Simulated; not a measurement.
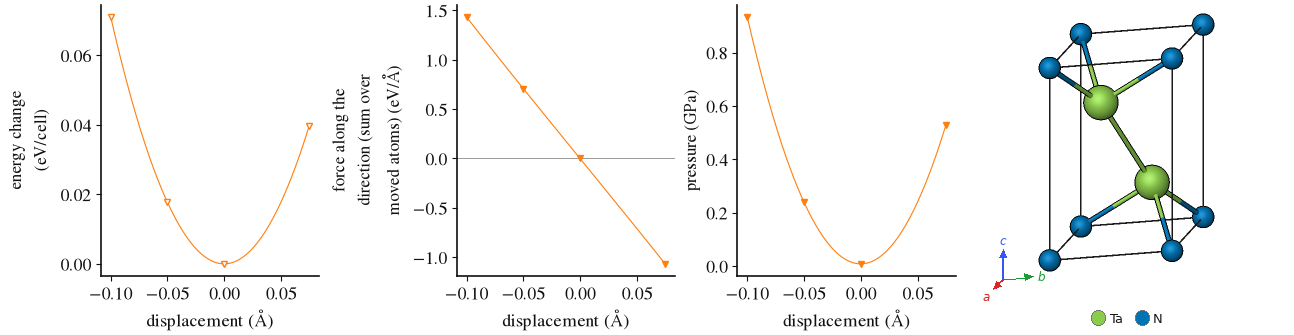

Energy change, force along the direction (sum over moved atoms) and pressure against displacement for Ta₂N, space group P-3m1 (No. 164). The cell is drawn beside the plot.

The energy rises on both sides of the starting structure, which is therefore the lowest of these points. The energy change is 0.0710 eV/cell at displacement −0.100 Å and 0.0398 eV/cell at 0.075 Å; the lowest computed point is at displacement 0.000 Å (0.0000 eV/cell), and no other minimum shows. The force along the direction (sum over moved atoms) falls from 1.43 eV/Å at displacement −0.100 Å to −1.07 eV/Å at 0.075 Å, and changes sign near 0.000 Å. The pressure goes from 0.933 GPa at displacement −0.100 Å to 0.528 GPa at 0.075 Å, not monotonically, with a low of 0.008 GPa at 0.000 Å.

Computed with an electronic-structure code: all atoms of one element of a crystal moved along a line, all else fixed, by plane-wave density functional theory with PAW datasets, free energies less that of the undisturbed cell, pressure positive in compression; scalar-relativistic. Level: PBE, no spin polarisation.

```
       setting                                          value
   wave cutoff                                         420 eV
        k mesh                                       18×18×10
   occupations                                       Gaussian
smearing width                                        0.15 eV
       k shift                         (0, 0, 0) (mesh steps)
         start                                        relaxed
 moved element                                             Ta
     direction  (0, -0.5994, -0.8005) (Cartesian unit vector)
```

The given structure:
```yaml
crystal:
  lattice:
    - [3.10114, 0.00000, 0.00000]
    - [-1.55057, 2.68567, 0.00000]
    - [0.00000, 0.00000, 4.88189]
  atoms:
    - { symbol: Ta, position: [0.66667, 0.33333, 0.74491] }
    - { symbol: Ta, position: [0.33333, 0.66667, 0.25509] }
    - { symbol: N, position: [0.00000, 0.00000, 0.00000] }
```

Keep in mind: no spin polarisation, a magnetic state may lie lower.

Cost: 4 of the runs behind this (PBE single point; inputs of 3 atoms) needed 15 to 76 s of wall time each, on one thread of Intel Xeon Platinum 8259CL (Skylake/Cascade Lake). Launch command: `dft run input.yaml --threads 1 --pin off --max-ram 2560MiB --backend cpu --events-out ev --progress --plain --runs-dir out`. The hosts were shared with other jobs. The program was a development build.
